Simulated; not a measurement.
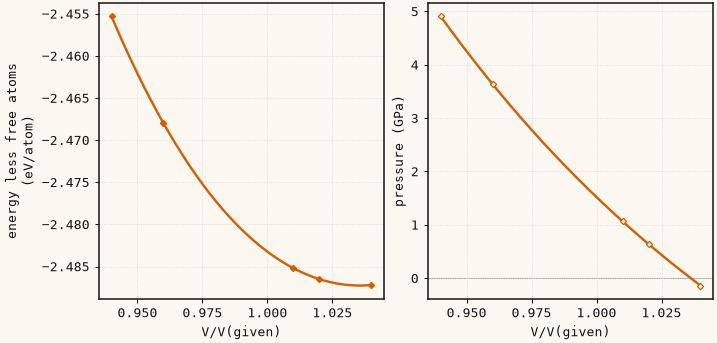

The picture above shows the energy less free atoms and pressure against V/V(given) for AgBr, space group Fm-3m (No. 225).

Cell as given: a = 4.082 Å, b = 4.082 Å, c = 4.082 Å, α = 60.00°, β = 60.00°, γ = 60.00°; 2 atoms.

How it was computed, with an electronic-structure code: periodic Kohn-Sham DFT of a crystal at fixed atoms, scaled to the stated factor times the given cell; pressure positive in compression, energy less spherical unpolarised free atoms. Level: PBE.

method all-electron LAPW; relativity scalar; k mesh 7×7×7; occupations Fermi–Dirac; smearing width 0.03 eV; basis error target 0.5 (meV/atom); nucleus Gaussian.

V(given) is 24.04 Å³/atom.

Read off the course of the energy less free atoms.

Answer. It falls from −2.4553 eV/atom at V/V(given) 0.94 to −2.4872 eV/atom at 1.04.

Read off the course of the pressure.

Answer. It falls from 4.907 GPa at V/V(given) 0.94 to −0.137 GPa at 1.04, and changes sign near 1.04.

What does the calculation give for the volume at zero pressure from a fit of the pressures?

Answer. 24.9 Å³/atom.

What does the calculation give for the bulk modulus from that fit?

Answer. 38.1 GPa.

Run times: 5 timed runs behind this (inputs of 2 atoms) needed 3.2 to 5.1 s of wall time each (median 5 s), on one thread of Intel Xeon 6975P-C (Granite Rapids). Launch command: `dft run input.yaml --threads 1 --pin off --max-ram 3072MiB --backend cpu --events-out ev --progress --plain --runs-dir out`. The hosts were shared, and the program was a development build.
